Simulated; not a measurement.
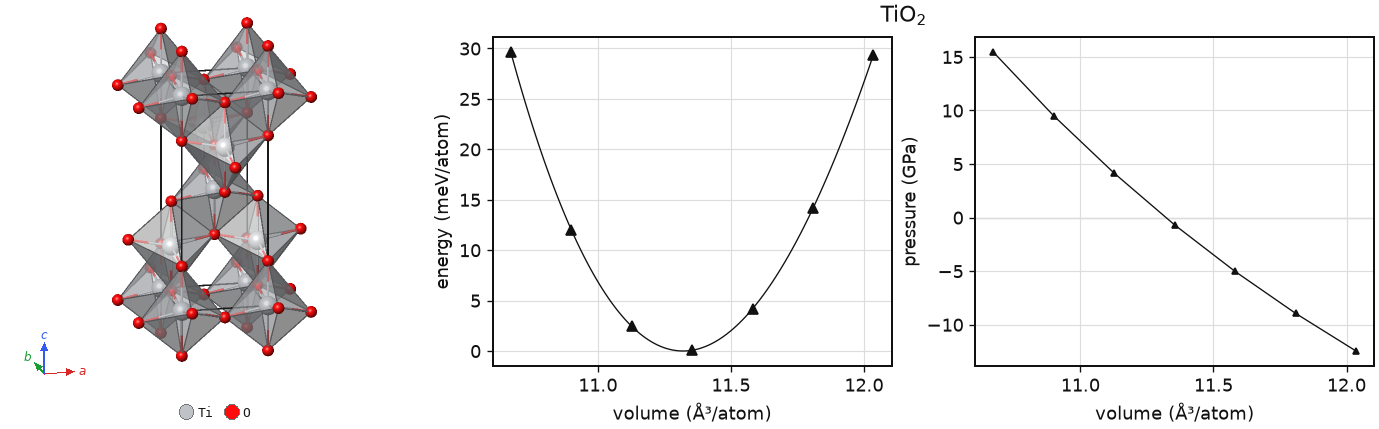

The figure shows the energy and pressure against volume for TiO₂, space group I4_1/amd (No. 141). The conventional cell is drawn beside the plot.

Cell as given: a = 5.458 Å, b = 5.458 Å, c = 5.458 Å, α = 139.43°, β = 139.43°, γ = 58.71°; 6 atoms.

How it was computed, with an electronic-structure code: plane-wave DFT, no spin polarisation; energies at scaled volumes of the given cell, shape and fractions fixed, counted from the fit's minimum, third-order Birch-Murnaghan fit. Level: r2SCAN with rVV10.

```csv
setting,value
k mesh,10×10×10
occupations,Fermi–Dirac
smearing width,0.05 eV
potentials,built-in PAW
wave cutoff,500 eV
density cutoff,2500 eV
```

The numbers behind the figure:

```json
{"volume (Å³/atom)": "10.67", "energy (meV/atom)": "29.63", "pressure (GPa)": "15.44"}
{"volume (Å³/atom)": "10.90", "energy (meV/atom)": "12.04", "pressure (GPa)": "9.49"}
{"volume (Å³/atom)": "11.13", "energy (meV/atom)": "2.46", "pressure (GPa)": "4.14"}
{"volume (Å³/atom)": "11.35", "energy (meV/atom)": "0.07", "pressure (GPa)": "-0.69"}
{"volume (Å³/atom)": "11.58", "energy (meV/atom)": "4.18", "pressure (GPa)": "-5.03"}
{"volume (Å³/atom)": "11.81", "energy (meV/atom)": "14.13", "pressure (GPa)": "-8.94"}
{"volume (Å³/atom)": "12.04", "energy (meV/atom)": "29.34", "pressure (GPa)": "-12.46"}
```

Keep in mind: shape and atomic fractions are frozen while scaling, which makes layered, chain and framework solids too stiff.

Timing: the run behind this (6 atoms in its input) needed 1.9 min on 2 threads of Arm Neoverse V2. The host was shared, so the time is rough. The program was a development build.
